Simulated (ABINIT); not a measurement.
**Geometry relaxation of HfPbO3 (part 1 of 3)**

- system: HfPbO3 (5 atoms in the cell)
- method: Kohn-Sham DFT of a periodic cell, LDA, JTH PAW LDA v2.0, no spin polarisation (ABINIT 10.8.3)

The structure derives from a Materials Project entry.

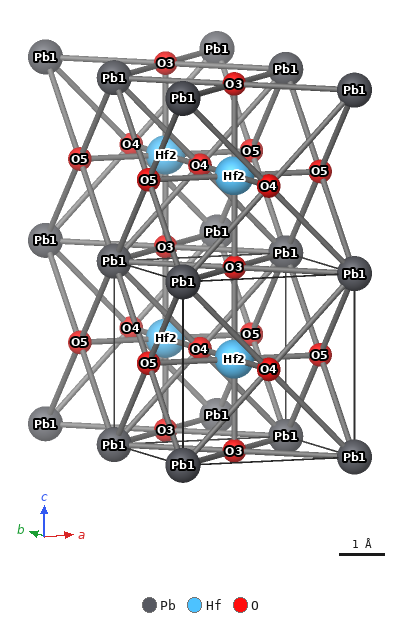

Figure 1. The input geometry (ball-and-stick view of the cell of the calculation, repeated 1 × 2 × 2, seen slightly off an axis; atoms are numbered from 1 in the order of the input). An atom can appear more than once, as a periodic image.

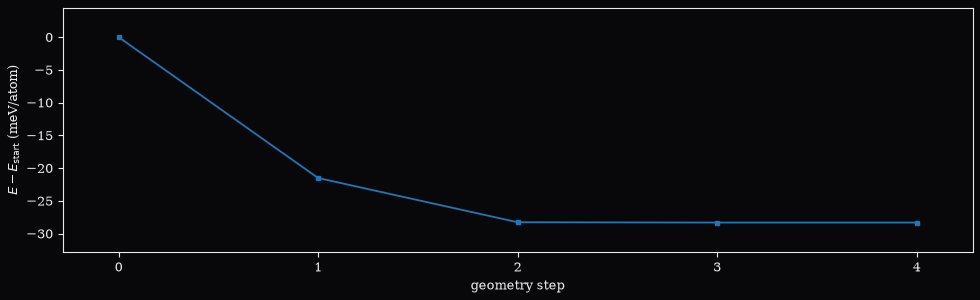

Figure 2. Progress of the relaxation, step by step (steps are counted from 0).

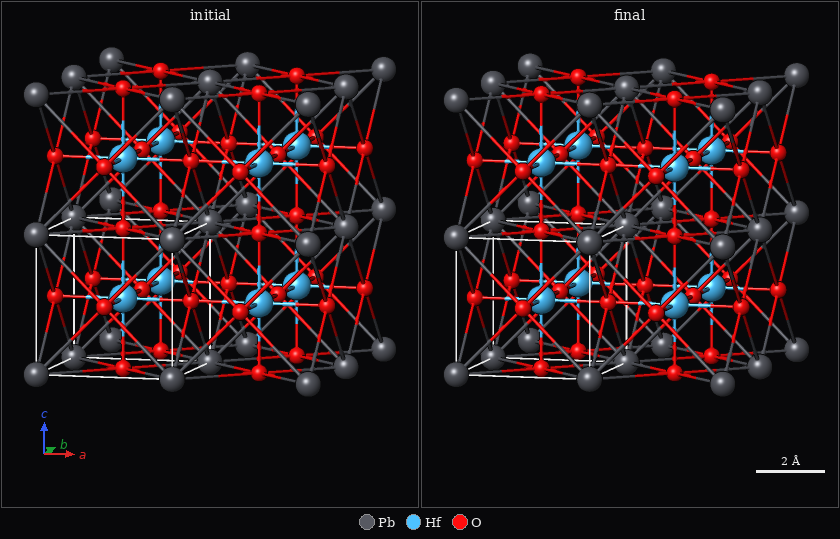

Figure 3. Before (left) and after (right) the relaxation, at one scale (ball-and-stick view of the cell of the calculation, repeated 2 × 2 × 2, seen slightly off an axis). The atoms keep their places relative to the cell (all moves are under 0.005 Å). Cell: a = b = c 4.155 → 4.072 Å (−2.0 %). Volume −5.9 %. Distances before and after: Pb1–O3 2.938 → 2.880 Å, Hf2–O3 2.078 → 2.036 Å. The space group stays Pm-3m (No. 221). Over 4 geometry steps the energy falls by 28.3 meV per atom. All forces vanish by symmetry, so only the cell relaxes. (Atoms are counted from 1 in the order of the input.)

These pictures come from the run below.

### Input file
```
# Pseudopotentials
pp_dirpath "./"
pseudos "Pb.LDA_PW-JTH.xml, Hf.LDA_PW-JTH.xml, O.LDA_PW-JTH.xml"

# Structure
acell 7.8527210061 7.8527210061 7.8527210061
rprim
     1.0000000000     0.0000000000     0.0000000000
     0.0000000000     1.0000000000     0.0000000000
     0.0000000000     0.0000000000     1.0000000000
ntypat 3
znucl 82 72 8
natom 5
typat 1 2 3 3 3
chkprim 0
chksymtnons 0
tolsym 1.0e-6
xred
            0.0            0.0            0.0
            1/2            1/2            1/2
            1/2            1/2            0.0
            1/2            0.0            1/2
            0.0            1/2            1/2

# Plane-wave basis
ecut 23.0
pawecutdg 45.0
pawovlp -1
ecutsm 0.5

# k points
kptopt 1
ngkpt 5 5 5
nshiftk 1
shiftk 0.0 0.0 0.0

# Exchange and correlation
ixc 7

# Bands and occupations
nband 27
occopt 3
tsmear 0.05 eV

# SCF cycle
nstep 80
tolvrs 1.0e-10

# Output
iomode 3
prteig 0
prtebands 0
prtwf 0
prtden 0

# Relaxation
ionmov 2
optcell 2
ntime 50
tolmxf 2.0e-5
dilatmx 1.08
```

Command:
```bash
abinit run.abi > log 2>&1
```

### Log
```
.Version 10.8.3 of ABINIT
 Symmetries : space group Pm -3 m (#221); Bravais cP (primitive cubic)
================================================================================
 Values of the parameters that define the memory need of the present run
     intxc =       0    ionmov =       2      iscf =      17    lmnmax =      18
     lnmax =       6     mgfft =      40  mpssoang =       3    mqgrid =    3001
     natom =       5  nloc_mem =       2    nspden =       1   nspinor =       1
    nsppol =       1      nsym =      48    n1xccc =       1    ntypat =       3
    occopt =       3   xclevel =       1
       mpw =        3229          nfft =       64000          nkpt =          10
 PAW method is used; the additional fine FFT grid is defined by:
   mgfftf=        54    nfftf =    157464
================================================================================
================================================================================

--------------------------------------------------------------------------------
------------- Echo of variables that govern the present computation ------------
--------------------------------------------------------------------------------
 -outvars: echo values of preprocessed input variables --------
            acell      7.8527210061E+00  7.8527210061E+00  7.8527210061E+00 Bohr
              amu      2.07200000E+02  1.78490000E+02  1.59994000E+01
          chkprim           0
      chksymtnons           0
          dilatmx      1.08000000E+00
             ecut      2.30000000E+01 Hartree
           ecutsm      5.00000000E-01 Hartree
           ionmov           2
              ixc           7
         kptrlatt        5    0    0      0    5    0      0    0    5
          kptrlen      3.92636050E+01
            natom           5
            nband          27
            ngfft          40      40      40
          ngfftdg          54      54      54
             nkpt          10
            nstep          80
             nsym          48
            ntime          50
           ntypat           3
           occopt           3
          optcell           2
        pawecutdg      4.50000000E+01 Hartree
          pawovlp     -1.0000000000E+00
           prtden           0
        prtebands           0
           prteig           0
            prtwf           0
          spgroup         221
           tolmxf      2.00000000E-05
           tolsym      1.00000000E-06
           tolvrs      1.00000000E-10
           tsmear      1.83746611E-03 Hartree
            typat      1  2  3  3  3
           useylm           1
           xangst      0.0000000000E+00  0.0000000000E+00  0.0000000000E+00
                       2.0777404986E+00  2.0777404986E+00  2.0777404986E+00
                       2.0777404986E+00  2.0777404986E+00  0.0000000000E+00
                       2.0777404986E+00  0.0000000000E+00  2.0777404986E+00
                       0.0000000000E+00  2.0777404986E+00  2.0777404986E+00
            xcart      0.0000000000E+00  0.0000000000E+00  0.0000000000E+00
                       3.9263605031E+00  3.9263605031E+00  3.9263605031E+00
                       3.9263605031E+00  3.9263605031E+00  0.0000000000E+00
                       3.9263605031E+00  0.0000000000E+00  3.9263605031E+00
                       0.0000000000E+00  3.9263605031E+00  3.9263605031E+00
             xred      0.0000000000E+00  0.0000000000E+00  0.0000000000E+00
                       5.0000000000E-01  5.0000000000E-01  5.0000000000E-01
                       5.0000000000E-01  5.0000000000E-01  0.0000000000E+00
                       5.0000000000E-01  0.0000000000E+00  5.0000000000E-01
                       0.0000000000E+00  5.0000000000E-01  5.0000000000E-01
            znucl       82.00000   72.00000    8.00000

================================================================================

 chkinp: Checking input parameters for consistency.

================================================================================
== DATASET  1 ==================================================================

--- !DatasetInfo
iteration_state: {dtset: 1, }
dimensions: {natom: 5, nkpt: 10, mband: 27, nsppol: 1, nspinor: 1, nspden: 1, mpw: 3229, }
cutoff_energies: {ecut:  23.0, pawecutdg:  45.0, }
electrons: {nelect:   4.40000000E+01, charge:   0.00000000E+00, occopt:   3.00000000E+00, tsmear:   1.83746611E-03, }
meta: {optdriver: 0, ionmov: 2, optcell: 2, iscf: 17, paral_kgb: 0, }
...

 Exchange-correlation functional for the present dataset will be:
  LDA: Perdew-Wang 92 LSD fit to Ceperley-Alder data - ixc=7
  J.P.Perdew and Y.Wang, PRB 45, 13244 (1992)

 Real(R)+Recip(G) space primitive vectors, cartesian coordinates (Bohr,Bohr^-1):
 R(1)=  7.8527210  0.0000000  0.0000000  G(1)=  0.1273444  0.0000000  0.0000000
 R(2)=  0.0000000  7.8527210  0.0000000  G(2)=  0.0000000  0.1273444  0.0000000
 R(3)=  0.0000000  0.0000000  7.8527210  G(3)=  0.0000000  0.0000000  0.1273444
 Unit cell volume ucvol=  4.8423982E+02 bohr^3
 Angles (23,13,12)=  9.00000000E+01  9.00000000E+01  9.00000000E+01 degrees

 Coarse grid specifications (used for wave-functions):

 getcut: wavevector=  0.0000  0.0000  0.0000  ngfft=  40  40  40
         ecut(hartree)=     26.827   => boxcut(ratio)=   2.18468

 Fine grid specifications (used for densities):

 getcut: wavevector=  0.0000  0.0000  0.0000  ngfft=  54  54  54
         ecut(hartree)=     52.488   => boxcut(ratio)=   2.10852

--- Pseudopotential description ------------------------------------------------
- pspini: atom type   1  psp file is ./Pb.LDA_PW-JTH.xml
 Pseudopotential format is: paw10
 basis_size (lnmax)=  6 (lmn_size= 18), orbitals=   0   0   1   1   2   2
 Spheres core radius: rc_sph= 2.40264019
 Shapefunction is BESSEL type: shapef(r,l)=aa(1,l)*jl(q(1,l)*r)+aa(2,l)*jl(q(2,l)*r)
 Radius for shape functions =  2.00872932
 Compensation charge density is not taken into account in XC energy/potential

- pspini: atom type   2  psp file is ./Hf.LDA_PW-JTH.xml
 Pseudopotential format is: paw10
 basis_size (lnmax)=  6 (lmn_size= 18), orbitals=   0   0   1   1   2   2
 Spheres core radius: rc_sph= 2.41119446
 Shapefunction is SIN type: shapef(r)=[sin(pi*r/rshp)/(pi*r/rshp)]**2
 Radius for shape functions =  2.41119446
 Compensation charge density is not taken into account in XC energy/potential

- pspini: atom type   3  psp file is ./O.LDA_PW-JTH.xml
 Pseudopotential format is: paw10
 basis_size (lnmax)=  4 (lmn_size=  8), orbitals=   0   0   1   1
 Spheres core radius: rc_sph= 1.41465230
 Shapefunction is SIN type: shapef(r)=[sin(pi*r/rshp)/(pi*r/rshp)]**2
 Radius for shape functions =  1.20231231
 Compensation charge density is not taken into account in XC energy/potential

   5.59183419E+03                                ecore*ucvol(ha*bohr**3)
--------------------------------------------------------------------------------

================================================================================

=== [ionmov= 2] Broyden-Fletcher-Goldfarb-Shanno method (forces)
================================================================================

--- Iteration: ( 1/50) Internal Cycle: (1/1)
--------------------------------------------------------------------------------

---SELF-CONSISTENT-FIELD CONVERGENCE--------------------------------------------

--- !BeginCycle
iteration_state: {dtset: 1, itime: 1, icycle: 1, }
solver: {iscf: 17, nstep: 80, nline: 4, wfoptalg: 10, }
tolerances: {tolvrs: 1.00E-10, }
...

     iter   Etot(hartree)      deltaE(h)  residm     nres2
 ETOT  1  -155.75755373308    -1.558E+02 2.257E+00 3.844E+01
 ETOT  2  -161.08866112440    -5.331E+00 1.617E-01 3.489E+02
 ETOT  3  -160.63726651693     4.514E-01 8.591E-02 1.322E+02
 ETOT  4  -160.71731758659    -8.005E-02 5.938E-03 1.585E+02
 ETOT  5  -160.78079925920    -6.348E-02 2.912E-03 1.865E+02
 ETOT  6  -160.30699383528     4.738E-01 7.705E-02 7.021E+00
 ETOT  7  -160.37598091907    -6.899E-02 8.170E-03 9.784E+00
 ETOT  8  -160.37403238670     1.949E-03 1.282E-03 8.525E+00
 ETOT  9  -160.35825624568     1.578E-02 5.523E-03 5.912E-01
 ETOT 10  -160.35916998741    -9.137E-04 1.001E-03 7.323E-01
 ETOT 11  -160.35793744410     1.233E-03 7.185E-04 8.980E-02
 ETOT 12  -160.35784559786     9.185E-05 6.289E-04 1.278E-02
 ETOT 13  -160.35787115812    -2.556E-05 4.461E-04 2.276E-02
 ETOT 14  -160.35785618750     1.497E-05 5.829E-04 2.685E-03
 ETOT 15  -160.35785575925     4.282E-07 4.961E-04 1.446E-03
 ETOT 16  -160.35785287502     2.884E-06 3.968E-04 1.273E-04
 ETOT 17  -160.35785279583     7.919E-08 6.221E-04 8.390E-05
 ETOT 18  -160.35785299724    -2.014E-07 4.720E-04 2.396E-05
 ETOT 19  -160.35785297365     2.359E-08 7.083E-04 9.552E-06
 ETOT 20  -160.35785297221     1.444E-09 5.020E-04 6.337E-06
 ETOT 21  -160.35785296083     1.138E-08 7.217E-04 2.345E-06
 ETOT 22  -160.35785295588     4.950E-09 4.800E-04 4.717E-07
 ETOT 23  -160.35785295501     8.673E-10 6.629E-04 1.311E-08
 ETOT 24  -160.35785295549    -4.839E-10 4.169E-04 2.072E-09
 ETOT 25  -160.35785295563    -1.341E-10 5.564E-04 2.686E-09
 ETOT 26  -160.35785295563    -3.979E-13 3.342E-04 1.650E-10
 ETOT 27  -160.35785295563    -1.052E-12 4.341E-04 2.552E-10
 ETOT 28  -160.35785295563    -1.478E-12 2.515E-04 1.638E-11

 At SCF step   28       nres2   =  1.64E-11 < tolvrs=  1.00E-10 =>converged.

 Cartesian components of stress tensor (hartree/bohr^3)
  sigma(1 1)=  3.45841077E-04  sigma(3 2)=  0.00000000E+00
  sigma(2 2)=  3.45841077E-04  sigma(3 1)=  0.00000000E+00
  sigma(3 3)=  3.45841077E-04  sigma(2 1)=  0.00000000E+00

--- !ResultsGS
iteration_state: {dtset: 1, itime: 1, icycle: 1, }
comment   : Summary of ground state results
lattice_vectors:
- [  7.8527210,   0.0000000,   0.0000000, ]
- [  0.0000000,   7.8527210,   0.0000000, ]
- [  0.0000000,   0.0000000,   7.8527210, ]
lattice_lengths: [   7.85272,    7.85272,    7.85272, ]
lattice_angles: [ 90.000,  90.000,  90.000, ] # degrees, (23, 13, 12)
lattice_volume:   4.8423982E+02
convergence: {deltae: -1.478E-12, res2:  1.638E-11, residm:  2.515E-04, diffor: null, }
etotal    :  -1.60357853E+02
entropy   :   0.00000000E+00
fermie    :   1.20848509E-01
cartesian_stress_tensor: # hartree/bohr^3
- [  3.45841077E-04,   0.00000000E+00,   0.00000000E+00, ]
- [  0.00000000E+00,   3.45841077E-04,   0.00000000E+00, ]
- [  0.00000000E+00,   0.00000000E+00,   3.45841077E-04, ]
pressure_GPa:  -1.0175E+01
xred      :
- [  0.0000E+00,   0.0000E+00,   0.0000E+00, Pb]
- [  5.0000E-01,   5.0000E-01,   5.0000E-01, Hf]
- [  5.0000E-01,   5.0000E-01,   0.0000E+00,  O]
- [  5.0000E-01,   0.0000E+00,   5.0000E-01,  O]
- [  0.0000E+00,   5.0000E-01,   5.0000E-01,  O]
cartesian_forces: # hartree/bohr
- [ -0.00000000E+00,  -0.00000000E+00,  -0.00000000E+00, ]
- [ -0.00000000E+00,  -0.00000000E+00,  -0.00000000E+00, ]
- [ -0.00000000E+00,  -0.00000000E+00,  -0.00000000E+00, ]
- [ -0.00000000E+00,  -0.00000000E+00,  -0.00000000E+00, ]
- [ -0.00000000E+00,  -0.00000000E+00,  -0.00000000E+00, ]
force_length_stats: {min:   0.00000000E+00, max:   0.00000000E+00, mean:   0.00000000E+00, }
...

 Integrated electronic density in atomic spheres:
 ------------------------------------------------
 Atom  Sphere_radius  Integrated_density
    1        2.40264         11.21715991
    2        2.41119          9.63117528
    3        1.41465          4.54308192
    4        1.41465          4.54308192
    5        1.41465          4.54308192

---OUTPUT-----------------------------------------------------------------------
```

Timing: a run of the LDA cell relaxation behind this (5 atoms in its input) took 3.1 min of wall time on one thread of Arm Neoverse V2. The host was shared with other jobs.
